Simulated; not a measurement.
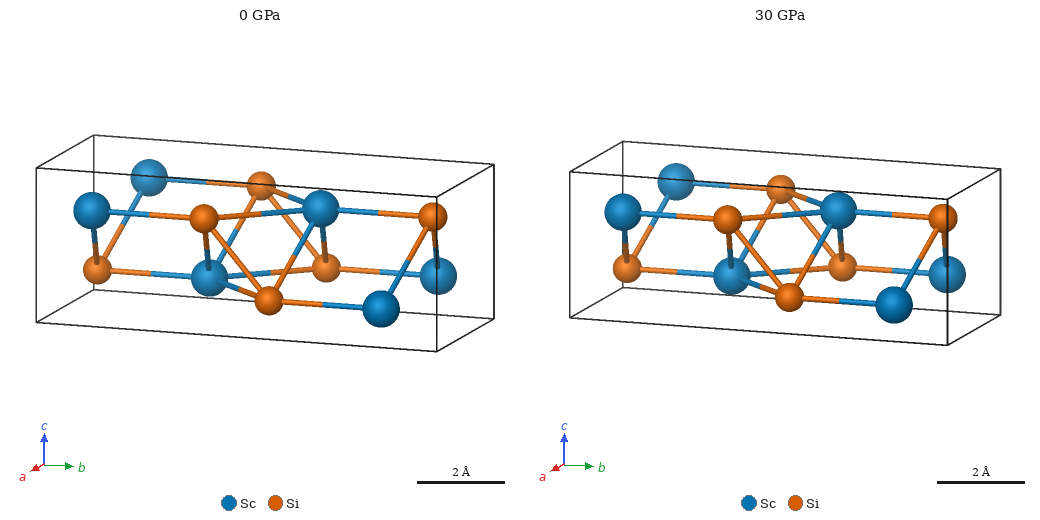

ScSi, space group Cmcm (No. 63), relaxed (cell and atoms) under a series of hydrostatic pressures; the conventional cell is drawn at the lowest and the highest, to one scale (sticks follow a distance rule). The start was a structure listed in the Materials Project.

Alike in all runs: unnamed code; functional PBEsol; potentials built-in PAW; cutoff 420 eV; k mesh 7 × 7 × 7 on the run's cell of 4 atoms; occupations fermi-dirac, width 0.05 eV; no spin polarisation; no spin-orbit coupling.

| pressure (GPa) | volume (Å³/atom) | a (Å) | b (Å) | c (Å) |
| --- | --- | --- | --- | --- |
| 0.0 | 17.640 | 3.937 | 9.823 | 3.649 |
| 2.0 | 17.327 | 3.909 | 9.767 | 3.630 |
| 5.0 | 16.906 | 3.872 | 9.693 | 3.604 |
| 10.0 | 16.298 | 3.817 | 9.583 | 3.565 |
| 20.0 | ? | ? | ? | ? |
| 30.0 | 14.581 | 3.651 | 9.265 | 3.449 |

What equation of state do the given rows imply, and what volume does it predict for the missing row?

Answer. The fit gives V0 = 17.64 Å³/atom, B0 = 108 GPa and B0′ = 4.0, which puts the volume at 20.0 GPa at 15.33 Å³/atom. The run gave volume 15.334 Å³/atom; a 3.726 Å; b 9.406 Å; c 3.500 Å.

Which axis yields most up to 30 GPa?

Answer. The a axis: a −7.3 %, b −5.7 %, c −5.5 %, against −17.3 % in volume.

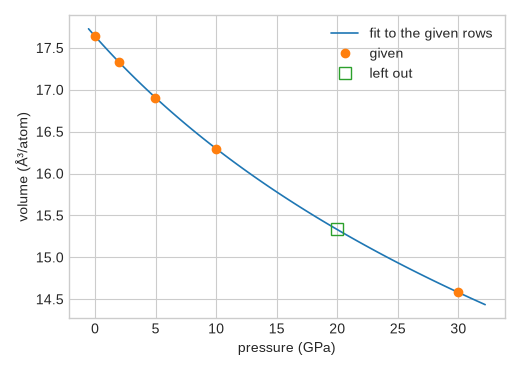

Volume against pressure, with the fit. The structure was kept in its own symmetry, so a change to another phase within this range wouldn't be seen.

Caveat: the plane-wave basis is chosen anew once the cell has moved, so the energies of steps on either side of that aren't comparable.

Cost: 6 timed runs behind this (PBEsol cell relaxation; inputs of 4 atoms) took 45 s to 1.7 min of wall time each (median 81 s), on one thread of Intel Xeon at 2.3 GHz. Launch command: `dft run input.yaml --threads 1 --pin off --max-ram 3584MiB --backend cpu --events-out ev --progress --plain --runs-dir out`. The hosts were shared with other jobs. The program was a development build.
